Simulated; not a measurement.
Read the following structure.

```cif
data_structure
_symmetry_space_group_name_H-M 'P 1'
_symmetry_Int_Tables_number 1
_cell_length_a 3.0041
_cell_length_b 3.0041
_cell_length_c 25.5143
_cell_angle_alpha 90.000
_cell_angle_beta 90.000
_cell_angle_gamma 90.000
_cell_volume 230.25
loop_
_atom_site_label
_atom_site_type_symbol
_atom_site_fract_x
_atom_site_fract_y
_atom_site_fract_z
_atom_site_occupancy
Ru1 Ru 0.50000 0.50000 0.29395 1
Al1 Al 0.00000 0.00000 0.35282 1
Ru2 Ru 0.50000 0.50000 0.41169 1
Al2 Al 0.00000 0.00000 0.47056 1
Ru3 Ru 0.50000 0.50000 0.52944 1
Al3 Al 0.00000 0.00000 0.58831 1
Ru4 Ru 0.50000 0.50000 0.64718 1
Al4 Al 0.00000 0.00000 0.70605 1
```

Characterise the structure given above.

Chemical formula AlRu. Cell content 4 Al, 4 Ru; Z = 4. With all contacts inside bonding distance counted, the coordination numbers are Al 4 to 8 (mean 7.0) and Ru 4 to 8 (mean 7.0). Some metal-metal contacts may not be counted. The contacts within bonding distance build AlRu layers parallel to (001).

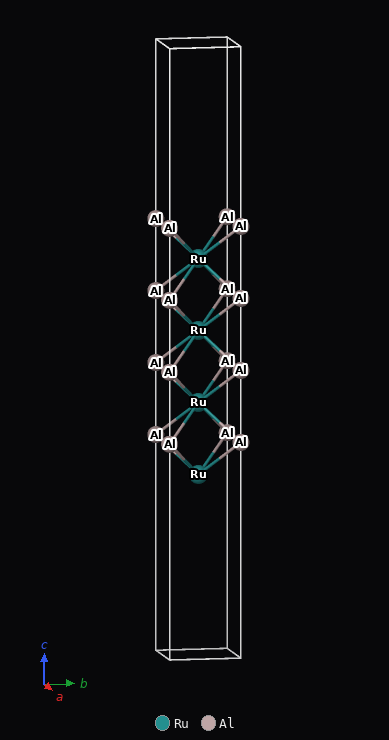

We look at a ball-and-stick model of the crystal slightly off an axis. One simulation cell is framed, with atoms on its boundary repeated. Colours: aluminium light grey, ruthenium teal.

Its origin is a structure based on an entry of the Crystallography Open Database, from which, or from its relaxed cell, a slab was cut. Earlier steps of the study, as a rule a relaxation of our own, may have changed the cell and positions, so they can lie some per cent off the listed ones. A calculation with the program used it as input.

At this level of theory the run's own cell isn't at rest (forces up to 1.5 eV/Å), so its distances can differ from those at equilibrium, the more so the softer the solid.

Run time: the PBE single point behind this (8 atoms in its input) needed 93 s of wall time on one thread of AMD EPYC 7571, with a peak memory of 0.57 GiB. Command: `dft run input.yaml --threads 1 --pin off --max-ram 2560MiB --backend cpu --events-out ev --progress --plain --runs-dir out`. The host was shared, so the time is rough. The program was a development build.
